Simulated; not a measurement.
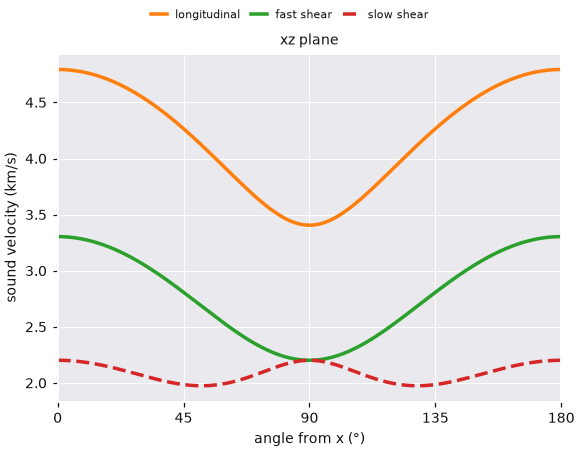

The picture above shows the sound velocities against the direction of travel in the xz plane, from the elastic constants and the density for BaAs₂Ru₂, space group I4/mmm (No. 139).

Structure:
```yaml
crystal:
  lattice:
    - [-2.05289, 2.05289, 5.99373]
    - [2.05289, -2.05289, 5.99373]
    - [2.05289, 2.05289, -5.99373]
  atoms:
    - { symbol: Ba, position: [0.00000, 0.00000, 0.00000] }
    - { symbol: As, position: [0.64718, 0.64718, 0.00000] }
    - { symbol: As, position: [0.35282, 0.35282, 0.00000] }
    - { symbol: Ru, position: [0.75000, 0.25000, 0.50000] }
    - { symbol: Ru, position: [0.25000, 0.75000, 0.50000] }
```

Method: elastic stress-strain coefficients at zero temperature from small strains of the given cell, Voigt order xx yy zz yz xz xy, Cartesian axes of the cell vectors; plane waves with PAW datasets, Γ-centred k mesh. Level: LDA, no spin polarisation.

- wave cutoff: 420 eV
- k mesh: 12×12×12
- occupations: Fermi–Dirac
- smearing width: 0.15 eV
- ions: relaxed
- strain amplitude: 0.005

> How fast does sound travel along the Cartesian axes?

Along x the longitudinal wave runs at 4.79 km/s and the transverse ones at 3.30 and 2.20 km/s; along y the longitudinal wave runs at 4.79 km/s and the transverse ones at 3.30 and 2.20 km/s; along z the longitudinal wave runs at 3.41 km/s and the transverse ones at 2.20 and 2.20 km/s; along x + y they run at 5.21, 2.59 and 2.20 km/s (density 8.04 g/cm³).

Caveats: metal sensitive to the k mesh.

Run time: the LDA elastic-constant run behind this (5 atoms in its input) needed 35 min (wall time) on 2 threads of Arm Neoverse V1, with a peak memory of 1.8 GiB. Launch command: `dft run input.yaml --threads 2 --pin off --max-ram 6144MiB --backend cpu --events-out ev --progress --plain --runs-dir out`. The host was shared, so the time is rough. The program was a development build.
